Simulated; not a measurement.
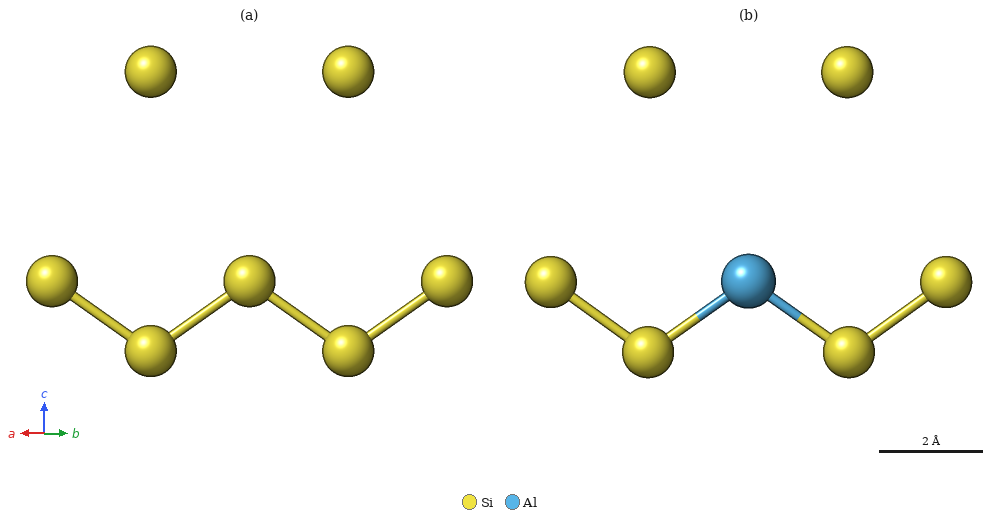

Left: perfect Si. Right: the same region with one point defect, after relaxing the atoms in a supercell of 54 sites. The picture is a ball-and-stick view of the atoms within 5.4 Å of one point, in a slice 3.4 Å thick across the line of sight, seen along [110].

The calculation used DFT, PBE, plane-wave PAW, default files, scalar-relativistic, frozen cores. Set-up: plane-wave cutoff 420 eV; k-point mesh 3 × 3 × 3; occupations fermi dirac; smearing width 0.01 eV; no spin polarisation. A uniform background neutralises the charged cell. The axes drawn are those of the host's conventional cell.

> What kind of defect was made?

A silicon atom is replaced by aluminium.

The charge state of the cell is −1.

> What does the relaxation do around it?

In the host the Si atom has 4 Si at 2.35 Å; the Al atom ends with 4 Si at 2.39 Å. Of the host's atoms, a silicon atom moves furthest from its site, by 0.04 Å. Relaxing the atoms from the host's sites lowers the energy by 0.09 eV.

Limits of the set-up: the cell is charged, on a uniform background, and energies carry no finite-size correction.

Timing: the run behind this (54 atoms in its input) took 60 s of wall time on 4 threads of Intel Xeon Platinum 8259CL (Skylake/Cascade Lake), with a peak memory of 3.6 GiB. The machine was shared with other jobs. The program was a development build.
